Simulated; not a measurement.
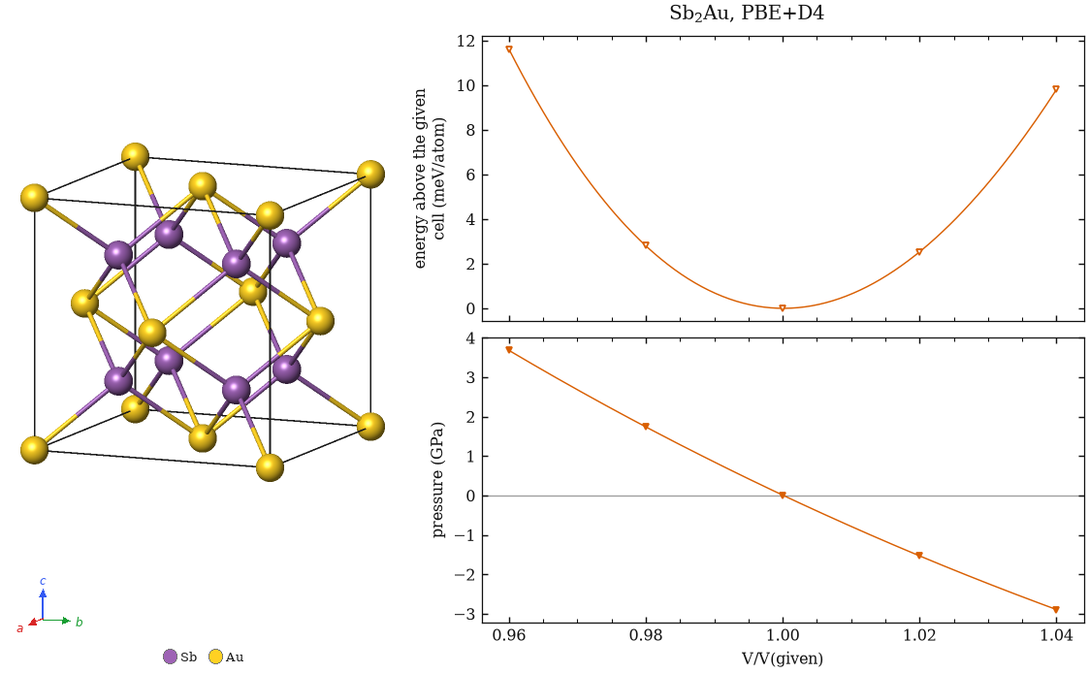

Caption: Energy above the given cell and pressure against V/V(given) for Sb₂Au, space group Fm-3m (No. 225). The conventional cell is drawn beside the plot.

V(given) is 26.13 Å³/atom.

The energy above the given cell is 11.61 meV/atom at V/V(given) 0.96 and 9.80 meV/atom at 1.04; the lowest computed point is at V/V(given) 1.00 (0.00 meV/atom), and no other minimum shows. The pressure falls from 3.68 GPa at V/V(given) 0.96 to −2.89 GPa at 1.04, and changes sign near 1.00. The bulk modulus is 81.6 GPa. The bulk modulus pressure slope is 4.91. The gap on the k mesh is 0 eV.

Method: plane-wave density functional theory, PAW datasets, Gaussian smearing 0.05 eV: equation of state, the given zero-pressure cell scaled in volume with shape and atoms relaxed (as far as symmetry leaves them free). Level: PBE with D4, no spin polarisation. The state reached is without moments.

exact exchange fraction 0; fraction rule fixed; exchange screening 0 1/Å; wave cutoff 420 eV; k mesh 6×6×6.

Cell as given: a = 4.804 Å, b = 4.804 Å, c = 4.804 Å, α = 60.00°, β = 60.00°, γ = 60.00°; 3 atoms.

Limits of the calculation: no spin-orbit coupling, which matters for these elements.

Time and hardware: 5 of the runs behind this (inputs of 3 atoms) took 0.88 to 1.1 s of wall time each (median 0.93 s), on 4 threads of Arm Neoverse V1. Launch command: `dft run input.yaml --threads 4 --pin off --max-ram 8192MiB --backend cpu --events-out ev --progress --plain --runs-dir out`. The hosts were shared, and the program was a development build.
